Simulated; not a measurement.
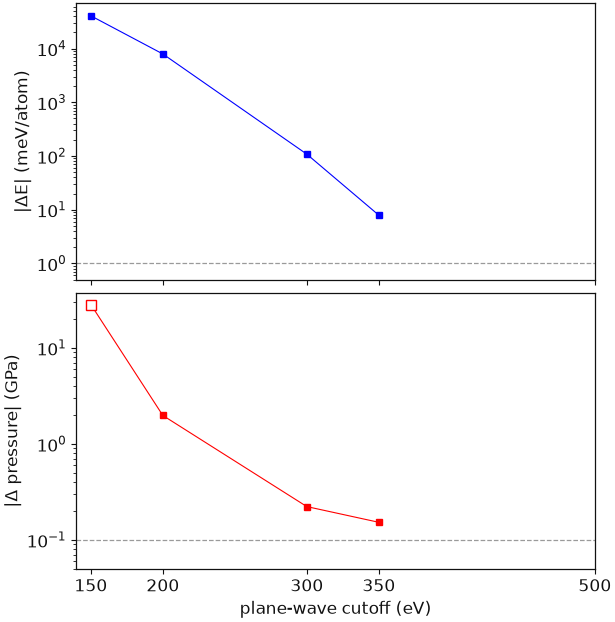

Scan of the plane-wave cutoff (density cutoff scaled with it).
System: ZnAu (Pm-3m, 2 atoms in the cell).
Method: DFT, PBE, PAW with the program's default frozen-core files, scalar-relativistic; 12×12×12 k-mesh, Fermi–Dirac smearing of 0.05 eV.
ΔE is the free energy less its value at the largest setting, 500 eV.
Dashed lines or grey bands mark the tolerance: 1 meV/atom and 0.1 GPa.
On logarithmic panels, open markers lie below the reference value and filled ones above.
The pressure holds the program's Pulay correction for the finite basis; without it, low cutoffs would be much further off.

### From which setting is the free energy converged to 1 meV/atom?

The free energy at the last setting but one, 350 eV, is still more than 1 meV/atom from the largest setting's value, so the scan doesn't show it converged. It is off by 41000 meV/atom at 150 eV, 110 meV/atom at 300 eV and 7.9 meV/atom at 350 eV (always above it). The smaller bases give higher energies, which fall towards the limit as the basis grows.

### How does the pressure behave (tolerance 0.1 GPa)?

The pressure at the last setting but one, 350 eV, is still more than 0.1 GPa from the largest setting's value, so the scan doesn't show it converged. It is off by 28 GPa at 150 eV, 0.22 GPa at 300 eV and 0.15 GPa at 350 eV.

Timing: 5 timed runs behind this (inputs of 2 atoms) needed 3.6 to 5.7 s of wall time each (median 4.4 s), on one thread (processor not recorded). The program was a development build.
